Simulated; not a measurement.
**Single-point calculation, with input and output: MoSe2 (part 2 of 2)**

MoSe2 (P6₃/mmc, 6 atoms in the cell); DFT PBEsol+U+J, scalar-relativistic, plane waves, PAW, U = 7 eV, J = 0.5 eV on Mo atom 1 d; U = 7 eV, J = 0.5 eV on Mo atom 2 d, spin-polarised; cutoff 420 eV, 7×7×2 k-mesh, Gaussian smearing of 0.05 eV, collinear spins. The structure derives from an entry of the Crystallography Open Database. It belongs to a series of runs on one base structure; here: natural orbitals of the symmetric run, filled by rank.

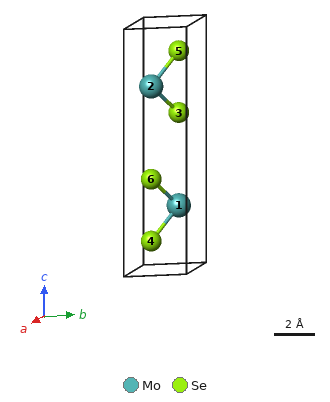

*The structure as given in the input (ball-and-stick view of the cell of the calculation, seen slightly off an axis; atoms are numbered from 1 in the order of the input).*

```
SCF converged after 38 iterations
Magnetization: 0.0000 μB (46.0000 up, 46.0000 down)
Absolute magnetization: 2.9833 μB (∫|ρ↑−ρ↓|, with the PAW one-centre terms)
Spin contamination: 1.6890 ħ² per cell (⟨S²⟩ above its minimum at these occupations)
Per-site moments (μB) at R_I (Å): [(-0.29461370745262944, 1.0274317352800983), (-0.2946137074526295, 1.0274317352800983), (0.1369639432470054, 1.0274317352800986), (0.13696394324700562, 1.0274317352800983), (0.13696394324700528, 1.0274317352800983), (0.13696394324700562, 1.0274317352800986)]
Free energy (F): -31480.292587 eV
Harris-Foulkes:  -31480.292587 eV  (|F-HF|=1.92e-9)
Internal energy: -31480.290987 eV  (E = F + TS)
E sigma→0 (E₀):  -31480.291787 eV
Entropy (-TS):   -0.001600 eV (-0.267 meV/atom)
Fermi energy:    12.469066 eV
--- Per-component energies (eV) ---
  E_band       = -1638.816692
  E_kinetic    = 1371.236951
  E_local      = -12171.435007  (includes V_loc(G=0)·N_el)
  E_nonlocal   = -2076.849972
  E_hartree    = 5761.582697
  E_xc         = -783.038090
  E_vxc        = -855.688798  (∫ρ·V_xc dr)
  E_hubbard    = 12.562099  (on-site DFT+U / exact-exchange correction)
  E_vhub       = -8.792271  (the Hubbard potential's part of the band-sum identity)
  E_paw        = -13760.432978  (= ΣΔE_a)
  E_vpaw       = 579.546278  (= ΣTr[D̂ρ^β])
  E_aug_tail   = -0.002311  (compensation charges beyond the density's cutoff)
  E_ewald      = -9838.366777
  E_core_change = 4.452400  (= ΣΔE_core)
  E_smearing   = -0.001600  (= −TS)
  E_closure    = 0.000000  (closes the sum)
  Σ components = -31480.292587   (vs F -31480.292587, Δ=0.00e0)
--- DFT+U+J on-site energies (Liechtenstein; fll double counting; per corrected site; eV) ---
  site 0 (l=d): U=7.0000  J=0.5000  Tr N=5.2179  E_int=81.189525  E_dc=74.908475  E_U=6.281050
  site 1 (l=d): U=7.0000  J=0.5000  Tr N=5.2179  E_int=81.189525  E_dc=74.908475  E_U=6.281050
--- Specified on-site occupations, and those of the state reported ---
  electrons in the specified blocks: 4.2000 specified, 10.4359 found
  site 0 (l=d) ↓: largest change of an orbital's occupation 0.7660; electrons 0.1000 specified, 2.8269 found; spectral distance 1.3089
  site 1 (l=d) ↓: largest change of an orbital's occupation 0.7660; electrons 0.1000 specified, 2.8269 found; spectral distance 1.3089
  site 0 (l=d) ↑: largest change of an orbital's occupation 0.5128; electrons 2.0000 specified, 2.3911 found; spectral distance 0.7679
  site 1 (l=d) ↑: largest change of an orbital's occupation 0.5128; electrons 2.0000 specified, 2.3911 found; spectral distance 0.7679
--- Forces (eV/Å), atoms counted from 1 ---
  atom   1  Mo    -0.00000000     0.00001505     0.00000000
  atom   2  Mo     0.00000000    -0.00001505     0.00000000
  atom   3  Se    -0.00000000     0.00000141    -1.12650179
  atom   4  Se     0.00000000    -0.00000141    -1.12650179
  atom   5  Se    -0.00000000     0.00000141     1.12650179
  atom   6  Se     0.00000000    -0.00000141     1.12650179
  max |Σ_I F_I| component: 4.44e-16 eV/Å
--- Stress (GPa, compression-positive) ---
       11.835900      -0.000000       0.000000
       -0.000000      11.836330       0.000000
        0.000000       0.000000      10.094770
  P = ⅓ Tr σ = 11.2557 GPa (112.557 kbar)
--- Band table (eV; the first three rows and the last of 64) ---
  k-point 0 ↑: bands = ["-48.4012", "-48.4000", "-35.3959", "-35.3959", "-35.3959", "-35.3959", "-35.3953", "-35.3953", "-35.3952", "-35.3952", "-35.3619", "-35.3619", "-35.3617", "-35.3617", "-35.3609", "-35.3609", "-35.3607", "-35.3607", "-35.3504", "-35.3503", "-35.3460", "-35.3458", "-22.9629", "-22.9629", "-22.2632", "-22.2632", "-22.2632", "-22.2632", "-2.6981", "-2.4576", "-1.5754", "-1.2042", "4.6933", "5.2607", "9.0758", "9.4347", "10.6499", "10.6500", "10.6781", "10.6782", "10.8653", "10.8717", "10.8718", "10.9183", "10.9184", "11.5458", "15.0500", "15.0501", "15.0889", "15.0890", "15.8674", "15.8675", "16.0363", "16.0364", "17.5497", "17.9991", "20.1698", "20.2977"]
  k-point 1 ↑: bands = ["-48.4006", "-48.4006", "-35.3959", "-35.3959", "-35.3959", "-35.3959", "-35.3952", "-35.3952", "-35.3952", "-35.3952", "-35.3618", "-35.3618", "-35.3618", "-35.3618", "-35.3608", "-35.3608", "-35.3608", "-35.3608", "-35.3503", "-35.3503", "-35.3459", "-35.3459", "-22.9629", "-22.9629", "-22.2632", "-22.2632", "-22.2632", "-22.2632", "-2.5942", "-2.5942", "-1.3761", "-1.3761", "4.9649", "4.9649", "9.2801", "9.2801", "10.6625", "10.6625", "10.6626", "10.6626", "10.8964", "10.8964", "10.8966", "10.8966", "11.1768", "11.1768", "15.0668", "15.0668", "15.0669", "15.0669", "15.9539", "15.9539", "15.9540", "15.9540", "17.8207", "17.8207", "20.3456", "20.3456"]
  k-point 2 ↑: bands = ["-48.3935", "-48.3927", "-35.3958", "-35.3957", "-35.3954", "-35.3954", "-35.3950", "-35.3950", "-35.3944", "-35.3944", "-35.3621", "-35.3620", "-35.3619", "-35.3618", "-35.3614", "-35.3612", "-35.3610", "-35.3608", "-35.3498", "-35.3497", "-35.3456", "-35.3454", "-22.9505", "-22.9505", "-22.3208", "-22.3206", "-22.2754", "-22.2754", "-2.4078", "-2.1719", "-1.4065", "-1.0649", "5.0886", "5.6392", "8.7509", "9.3492", "9.6104", "9.8763", "9.8839", "10.4187", "10.4797", "10.7519", "10.7568", "10.7910", "10.8489", "11.6720", "14.6261", "14.8624", "15.0657", "15.3031", "15.4525", "15.5706", "15.5875", "15.7754", "18.8033", "19.2912", "20.6050", "21.2637"]
  k-point 31 ↓: bands = ["-48.6100", "-48.6100", "-35.3686", "-35.3686", "-35.3676", "-35.3676", "-35.3654", "-35.3654", "-35.3652", "-35.3652", "-35.3350", "-35.3350", "-35.3342", "-35.3342", "-35.3335", "-35.3335", "-35.3329", "-35.3329", "-35.3179", "-35.3179", "-35.3143", "-35.3143", "-23.0924", "-23.0924", "-22.9475", "-22.9475", "-22.4717", "-22.4717", "-1.0144", "-1.0144", "-0.4766", "-0.4766", "6.0648", "6.0648", "7.4184", "7.4184", "7.9963", "7.9963", "8.8130", "8.8130", "9.7532", "9.7532", "10.3334", "10.3334", "10.7571", "10.7571", "12.6587", "12.6587", "14.7779", "14.7779", "15.5123", "15.5123", "16.2306", "16.2306", "19.1392", "19.1392", "20.2561", "20.2561"]
Occupation matrices written to [file]
--- Löwdin populations: 6 sites ---
  site symbol       q [e]    m [muB]
     0     Mo     13.7032    -0.4358
     1     Mo     13.7032    -0.4358
     2     Se     16.0654     0.2206
     3     Se     16.0654     0.2206
     4     Se     16.0654     0.2206
     5     Se     16.0654     0.2206
  spilling = 0.003609 (of n_electrons = 92.000000)
--- Occupation matrices: 2 shells (run DFT+U table (all-electron-ortho-atomic); ε = 3.15e-3) ---
  Mo0 d_4D: site group D3h (-6m2)
  Mo0 d_4D up     Tr n = 2.3911  λ = 0.278 0.278 0.457 0.457 0.920  [2× x2-y2 0.50 E'(1.00) | 2× xz 0.50 E''(1.00) | z2 1.00 A1'(1.00)]
  Mo0 d_4D dn     Tr n = 2.8269  λ = 0.212 0.522 0.522 0.786 0.786  [z2 1.00 A1'(1.00) | 2× xz 0.50 E''(1.00) | 2× x2-y2 0.50 E'(1.00)]
  specified occupation → Mo0 d_4D up: matrix, ‖Δ‖_F = 0.7679, Tr Δ = -0.3911, displaced = 0.7578, d_λ = 0.7679; orbital distance = 0.7071
  specified occupation → Mo0 d_4D dn: matrix, ‖Δ‖_F = 1.3089, Tr Δ = -2.7269, displaced = 1.3634, d_λ = 1.3089; orbital distance = 0.0000
  Mo1 d_4D: site group D3h (-6m2)
  Mo1 d_4D up     Tr n = 2.3911  λ = 0.278 0.278 0.457 0.457 0.920  [2× x2-y2 0.50 E'(1.00) | 2× xz 0.50 E''(1.00) | z2 1.00 A1'(1.00)]
  Mo1 d_4D dn     Tr n = 2.8269  λ = 0.212 0.522 0.522 0.786 0.786  [z2 1.00 A1'(1.00) | 2× xz 0.50 E''(1.00) | 2× x2-y2 0.50 E'(1.00)]
  specified occupation → Mo1 d_4D up: matrix, ‖Δ‖_F = 0.7679, Tr Δ = -0.3911, displaced = 0.7578, d_λ = 0.7679; orbital distance = 0.7071
  specified occupation → Mo1 d_4D dn: matrix, ‖Δ‖_F = 1.3089, Tr Δ = -2.7269, displaced = 1.3634, d_λ = 1.3089; orbital distance = 0.0000
  Tr n, λ and their labels are of the run-group-symmetrised matrices; stabiliser: 24 of 48 elements of G0×{1,Θ} (closed), max defect 6.7e-5 at τ = 6.7e-4
```

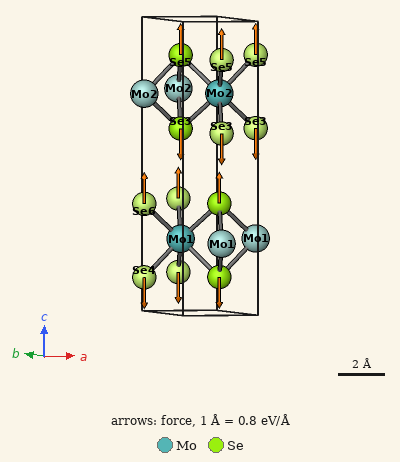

*Forces on the atoms as orange arrows (ball-and-stick view of the cell of the calculation, seen at an oblique angle; neighbours outside the cell are drawn fainter; atoms are numbered from 1 in the order of the input).*

The largest act on all 4 Se atoms (1.13 eV/Å). The geometry is not a stationary point of this energy.

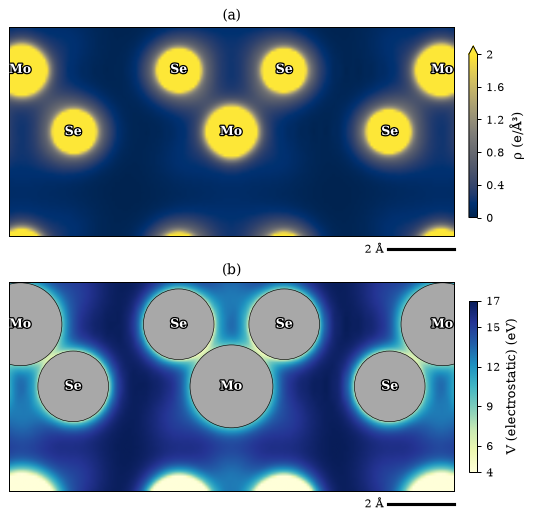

*(a) valence electron density; (b) electrostatic potential energy of an electron on the (110) plane of the conventional cell. Grey discs, where drawn, cover atomic cores.*

Atoms in the plane: Mo and Se. Mo–Se (2.49 Å): ρ is about 0.56 e/Å³ halfway. Away from the nuclei the density in this plane falls to 0.02 e/Å³ at its lowest. Outside the cores the potential energy rises away from the atoms and is highest about 2.5 Å from the nearest atoms; outside the discs it spans about 12 eV, and its zero is arbitrary. The plotted fields are those of the smooth pseudo-waves, so they aren't physical inside the PAW spheres.

This output came from the following input.

Input:
```yaml
crystal:
  lattice:
    - [3.28799957, 0.0, 0.0]
    - [-1.64399979, 2.84749116, 0.0]
    - [0.0, 0.0, 12.90000092]
  atoms:
    - { symbol: Mo, position: [0.3333333333, 0.6666666667, 0.25], spin: 2.0 }
    - { symbol: Mo, position: [0.6666666667, 0.3333333333, 0.75], spin: 2.0 }
    - { symbol: Se, position: [0.3333333333, 0.6666666667, 0.625] }
    - { symbol: Se, position: [0.6666666667, 0.3333333333, 0.125] }
    - { symbol: Se, position: [0.3333333333, 0.6666666667, 0.875] }
    - { symbol: Se, position: [0.6666666667, 0.3333333333, 0.375] }
basis:
  ecutwfc: 420
  ecutrho_ratio: 4
kpoints:
  mp_grid: { grid: [7, 7, 2] }
hamiltonian:
  xc: pbesol
  hubbard:
    sites:
      - { site: 0, l: d, u: 7.0, j: 0.5, starting_ns: [{ spin: up, occupation_matrix: s0up }, { spin: down, occupation_matrix: s0down }] }
      - { site: 1, l: d, u: 7.0, j: 0.5, starting_ns: [{ spin: up, occupation_matrix: s1up }, { spin: down, occupation_matrix: s1down }] }
    occupation_matrices:
      s0up:
        matrix:
          - [0.97, 0.0, 0.0, 0.0, 0.0]
          - [0.0, 0.02, 0.0, 0.0, 0.0]
          - [0.0, 0.0, 0.97, 0.0, 0.0]
          - [0.0, 0.0, 0.0, 0.02, 0.0]
          - [0.0, 0.0, 0.0, 0.0, 0.02]
      s0down:
        matrix:
          - [0.02, 0.0, 0.0, 0.0, 0.0]
          - [0.0, 0.02, 0.0, 0.0, 0.0]
          - [0.0, 0.0, 0.02, 0.0, 0.0]
          - [0.0, 0.0, 0.0, 0.02, 0.0]
          - [0.0, 0.0, 0.0, 0.0, 0.02]
      s1up:
        matrix:
          - [0.97, 0.0, 0.0, 0.0, 0.0]
          - [0.0, 0.02, 0.0, 0.0, 0.0]
          - [0.0, 0.0, 0.97, 0.0, 0.0]
          - [0.0, 0.0, 0.0, 0.02, 0.0]
          - [0.0, 0.0, 0.0, 0.0, 0.02]
      s1down:
        matrix:
          - [0.02, 0.0, 0.0, 0.0, 0.0]
          - [0.0, 0.02, 0.0, 0.0, 0.0]
          - [0.0, 0.0, 0.02, 0.0, 0.0]
          - [0.0, 0.0, 0.0, 0.02, 0.0]
          - [0.0, 0.0, 0.0, 0.0, 0.02]
    ns_hold: { iters: 10 }
scf:
  occupations: { method: gaussian, width: 0.05 }
  lower_state_search: "off"
  max_iter: 150
output:
  forces: true
  stress: true
  eigenvalues: true
  populations: true
  hubbard: { sites: [{ site: 0, l: d }, { site: 1, l: d }] }
  write_density: true
  write_potential: true
  elf: true
  volumetric_format: npy
magnetization:
  spin_polarized: true
```

Launched with:
```bash
dft run input.yaml --threads 4 --pin off --max-ram 6144MiB --backend cpu --events-out ev --progress --plain --runs-dir out
```

Results in brief:

| quantity | value |
| --- | --- |
| outcome | converged |
| space group (tolerance 0.01 Å) | P6₃/mmc (194) |
| electrons treated | 92 |
| free energy | −31480.2926 eV |
| Fermi energy | 12.469 eV |
| gap on the k-point mesh | none (metallic) |
| net moment of the cell | 0.00 μB |
| integrated absolute moment | 2.98 μB |
| pressure | 11.26 GPa |
| largest force (length of the vector) | 1.127 eV/Å |
| hardware | 4 threads of Arm Neoverse V2, 24 GiB of memory available, shared host |
| wall time | 32 s (CPU time 2.1 min) |
| peak memory | 0.77 GiB |

Notes:

The program warns: the typed occupations were not kept; the occupation matrices lower the symmetry. The cell is under a pressure of 11.3 GPa at this level, so it is not at its volume of zero pressure.
